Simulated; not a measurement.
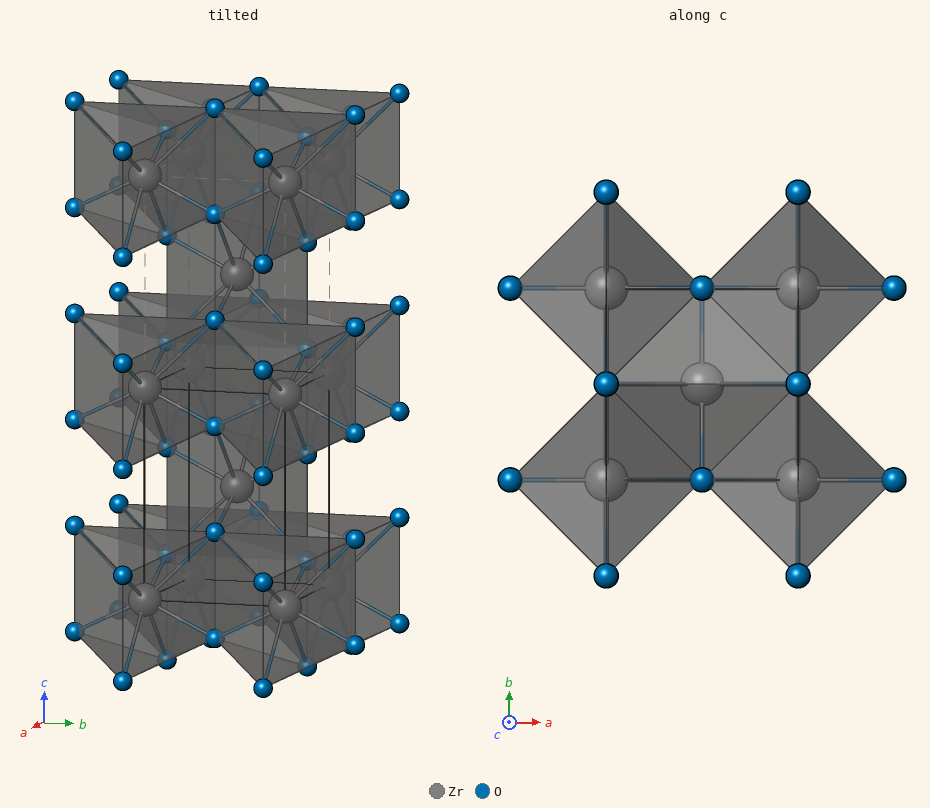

Structure drawing (polyhedral), viewed slightly off an axis and along the c axis. The drawing covers 1×1×2 cells, and the solid lines enclose one conventional unit cell. A few atoms beyond the faces are included.

Summary of the structure:

The solid is ZrO2. The symmetry is that of P4_2/nmc (No. 137), on a primitive tetragonal lattice. With Z = 2, the cell contains 2 Zr, 4 O. Counting contacts within bonding distance, the coordination numbers are Zr 8 and O 4. Some metal-metal contacts may not be counted.

Starting structure: a structure listed in the Materials Project. Later steps of the study changed the cell or its atoms. The program was used for an electronic-structure calculation on it.

At this level of theory the cell isn't at rest (stretched, at -16 GPa), so its distances can differ from those at equilibrium, the more so the softer the solid.

Cost: the run behind this (6 atoms in its input, 2 SCF iterations) took 6.2 s of wall time on one thread of Intel Xeon 6975P-C (Granite Rapids), with a peak memory of 0.41 GiB. The host was shared, so the time is rough. The program was a development build.
